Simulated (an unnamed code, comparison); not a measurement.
System: LaBr₃, space group P6_3/m (No. 176).

Computed with the unnamed code: density functional and related methods for the ideal system with static nuclei, beside a published experiment.

The measurement: X-ray diffraction (earlier work); solid-state structure quoted for comparison.

Settings: LDA: 420 eV, k mesh 6×6×6, own relaxed cell; PBEsol: 420 eV, k mesh 6×6×6, own relaxed cell; r2SCAN: 500 eV, k mesh 6×6×6, own relaxed cell.

Predict the distance La–Br by several levels of theory beside the measured value. The cases: LDA; PBEsol; r2SCAN.

The measured value is 3.101 Å. Nearest: r2SCAN. From nearest to farthest: r2SCAN 3.104 (+0.1 %); PBEsol 3.064 (−1.2 %); LDA 3.040 (−2.0 %) (values in Å). The measurement lies within the span of the levels.

```tsv
source	bond length (Å)
LDA	3.040
PBEsol	3.064
r2SCAN	3.104
measured	3.101
```

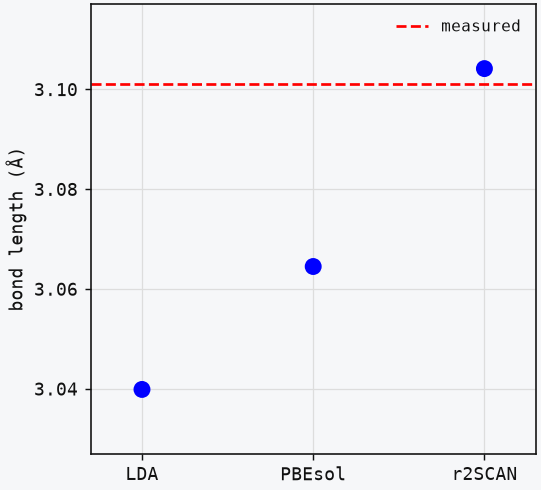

Keep in mind: measured value quoted from an earlier experiment; about the measurement: literature crystal structure quoted for comparison; lower end of a range, no uncertainty or temperature given; about the measurement and the calculation: same quantity: the shorter of the two La–Br distances in nine-coordinate LaBr3, static cell against a measurement of unstated temperature.

Notes kept with the whole set of runs made for this paper; some concern runs or levels that aren't shown here:
- Cells, moduli and phonons were computed without spin-orbit coupling.
- Plain PBE (with or without D3, U or spin-orbit coupling) is not among the levels shown.

Wall times with 8 atoms in the input, where recorded: LDA single point, 3.2 s; r2SCAN single point, 4.2 s; PBEsol single point, 4.9 s; PBEsol cell relaxation, 69 s; r2SCAN cell relaxation, 70 s; LDA cell relaxation, 81 s. They ran on 4 threads of various Arm Neoverse and Intel Xeon processors. Each time covers all that its run computed. The hosts were shared, and the unnamed code was a development build.
